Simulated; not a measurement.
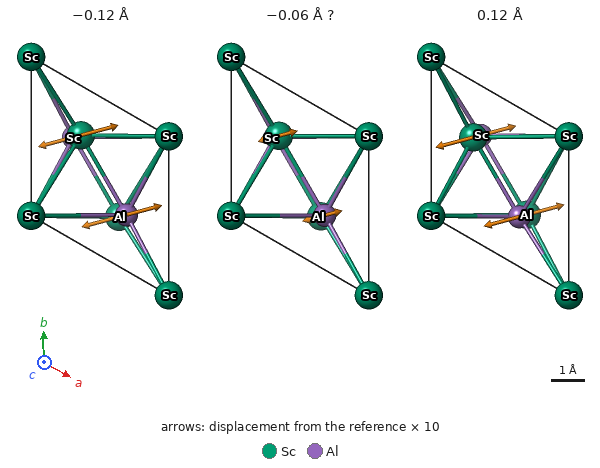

A scan of a crystal of Sc2Al (P6_3/mmc): a normal mode at the zone centre (one arbitrary combination within a set of 2 degenerate modes) is frozen in with the cell fixed, the amplitude being the largest displacement of an atom. A ball-and-stick model of the cell of the calculation, seen along the c axis. Orange arrows: displacements from the reference.

The calculation used DFT PBEsol, scalar-relativistic, plane waves, PAW. (plane-wave cutoff 420 eV; k-point mesh 12 × 12 × 8; occupations gaussian; smearing width 0.15 eV; no spin polarisation). Energies (free energies at the smearing named) are counted from the relaxed crystal.

```json
{"largest displacement (Å)": "−0.120", "energy change (meV/cell)": "77.6"}
{"largest displacement (Å)": "−0.090", "energy change (meV/cell)": "43.5"}
{"largest displacement (Å)": "−0.060", "energy change (meV/cell)": "?"}
{"largest displacement (Å)": "−0.030", "energy change (meV/cell)": "4.8"}
{"largest displacement (Å)": "0.000", "energy change (meV/cell)": "0.0"}
{"largest displacement (Å)": "0.030", "energy change (meV/cell)": "4.8"}
{"largest displacement (Å)": "0.060", "energy change (meV/cell)": "19.0"}
{"largest displacement (Å)": "0.090", "energy change (meV/cell)": "42.7"}
{"largest displacement (Å)": "0.105", "energy change (meV/cell)": "58.1"}
{"largest displacement (Å)": "0.120", "energy change (meV/cell)": "75.8"}
```

Question: One row is withheld. What is its energy?

Answer: A straight line between the two neighbours gives 24.1 meV/cell. A cubic through the four nearest rows (−0.120, −0.090, −0.030, 0.000) gives, with Lagrange weights, (−0.1667)(77.6) + (0.6667)(43.5) + (0.6667)(4.8) + (−0.1667)(0.0) = 19.3 meV/cell. The calculation gives 19.3 meV/cell, so the cubic is right to the digits shown and the straight line 4.8 meV/cell too high, as the curve bends upwards here.

The whole profile:

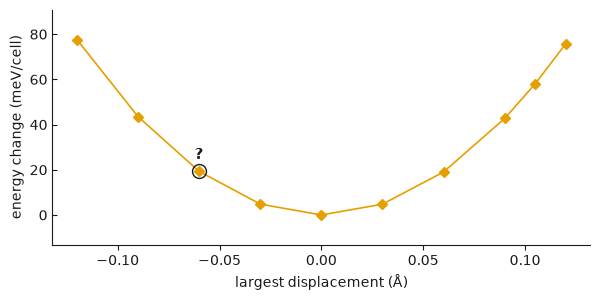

Wall-clock times, where recorded: PBEsol single point (10 runs, 6 atoms), 28 to 44 s each on 1 to 2 threads; PBEsol phonon run, 3.7 min on 2 threads. They ran on Arm Neoverse V2 or Intel Xeon Platinum 8259CL (Skylake/Cascade Lake). Launch command of the longest: `dft run input.yaml --threads 2 --pin off --max-ram 5120MiB --backend cpu --events-out ev --progress --plain --runs-dir out`. This isn't a like-for-like benchmark. The hosts were shared, and the program was a development build.
